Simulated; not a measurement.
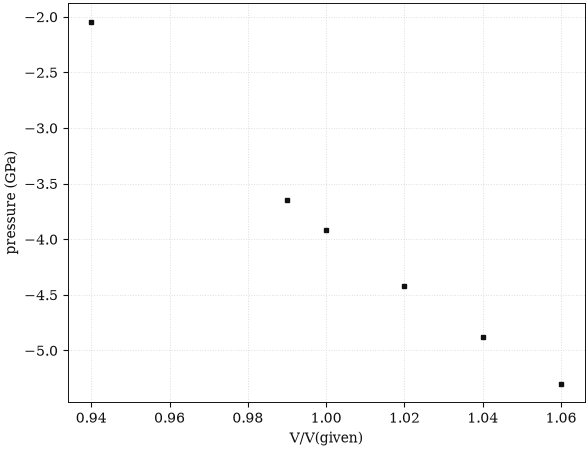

The plot gives the computed pressure against V/V(given) for LiH, space group Fm-3m (No. 225).

Cell as given: a = 2.874 Å, b = 2.874 Å, c = 2.874 Å, α = 60.00°, β = 60.00°, γ = 60.00°; 2 atoms.

Calculation: periodic Kohn-Sham DFT of a crystal at fixed atoms, scaled to the stated factor times the given cell; pressure positive in compression. Level: LDA.

- method: all-electron PAW
- relativity: scalar
- k mesh: 11×11×11
- occupations: Fermi–Dirac
- smearing width: 0.03 eV
- nucleus: Gaussian

V(given) is 8.40 Å³/atom.

The points at V/V(given) 0.96, 0.98 and 1.01 are left out of the plot. What values does the calculation give there?

```tsv
V/V(given)	pressure (GPa)
0.96	-2.724
0.98	-3.336
1.01	-4.165
```

Note: the volumes run don't bracket the minimum of the energy, so any equilibrium value is extrapolated.

Run times: 9 timed runs behind this (inputs of 2 atoms) took 1.3 to 2.9 s of wall time each (median 1.5 s), on one thread of Intel Xeon 6975P-C (Granite Rapids). The hosts were shared with other jobs. The program was a development build.
